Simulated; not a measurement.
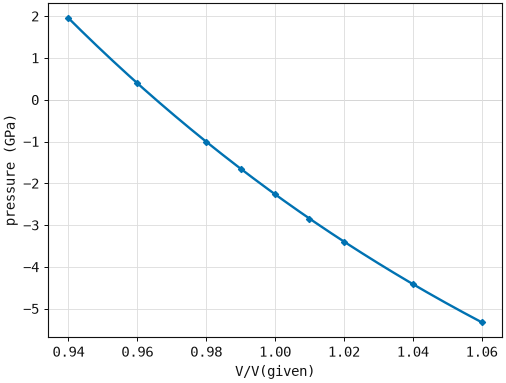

The picture above shows the pressure against V/V(given) for TiTe₂, space group P-3m1 (No. 164).

Cell as given: a = 3.777 Å, b = 3.777 Å, c = 6.498 Å, α = 90.00°, β = 90.00°, γ = 120.00°; 3 atoms.

Computed with an electronic-structure code: periodic Kohn-Sham DFT of a crystal at fixed atoms, scaled to the stated factor times the given cell; pressure positive in compression. Level: PBEsol.

method all-electron PAW; relativity scalar; k mesh 13×13×7; occupations Fermi–Dirac; smearing width 0.03 eV; nucleus Gaussian.

V(given) is 26.76 Å³/atom.

**What does the pressure do across the range?**

It falls from 1.953 GPa at V/V(given) 0.94 to −5.325 GPa at 1.06, and changes sign near 0.97.

**What does the calculation give for the volume at zero pressure from a fit of the pressures?**

25.8 Å³/atom.

**What does the calculation give for the bulk modulus from that fit?**

69.2 GPa.

Keep in mind: field gradient without spin-orbit coupling on heavy atoms; no gap: field gradients move with the k mesh; no spin-orbit coupling on heavy atoms; the atomic fractions, and in a volume scan the shape, are frozen while scaling, which makes layered, chain and framework solids too stiff.

Time and hardware: 9 timed runs behind this (inputs of 3 atoms) needed 23 to 85 s of wall time each (median 53 s), on one thread of AMD EPYC 7R43 (Zen 3) or Intel Xeon 6975P-C (Granite Rapids). The hosts were shared, so the times are rough. The program was a development build.
